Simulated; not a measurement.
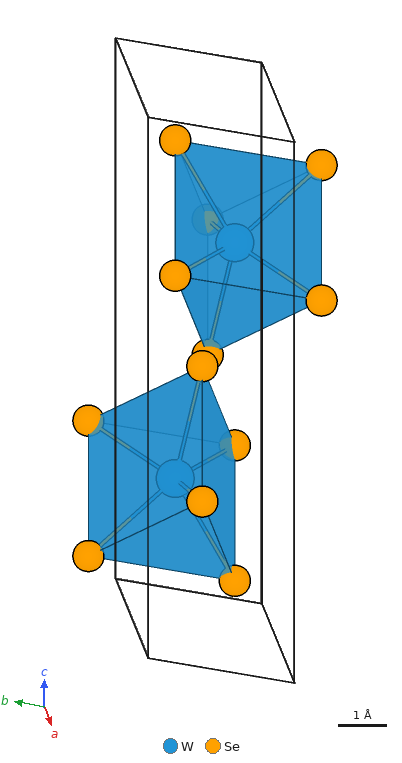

Drawn in the polyhedral manner and seen from a general direction. One conventional unit cell is outlined, and atoms on its boundary appear in each equivalent place. A few atoms beyond the faces are included.

WSe₂, space group P6_3/mmc (No. 194), a = 3.25 Å, b = 3.25 Å, c = 13.45 Å, α = 90.00°, β = 90.00°, γ = 120.00°.

Electronic-structure method: unnamed code, DFT r2SCAN, scalar-relativistic, plane waves, PAW. Parameters: a 500 eV plane-wave basis, Brillouin-zone sampling on a 12×12×2 mesh, Gaussian smearing of 0.02 eV, no spin polarisation.

**Classify it as metallic or gapped, with the value.**

A semiconductor at this level, with a gap of 1.31 eV on the k-mesh (the true edges may lie between mesh points, so the gap can be somewhat smaller).

The initial geometry was a structure listed in the Materials Project. Later steps of the study changed the cell or its atoms. The atoms were relaxed in a fixed cell with DFT r2SCAN, scalar-relativistic, plane waves, PAW.

Timing: the r2SCAN relaxation behind this (6 atoms in its input) took 71 s of wall time on one thread of Intel Xeon 6975P-C (Granite Rapids), with a peak memory of 0.93 GiB. The host was shared, so the time is rough. The program was a development build.
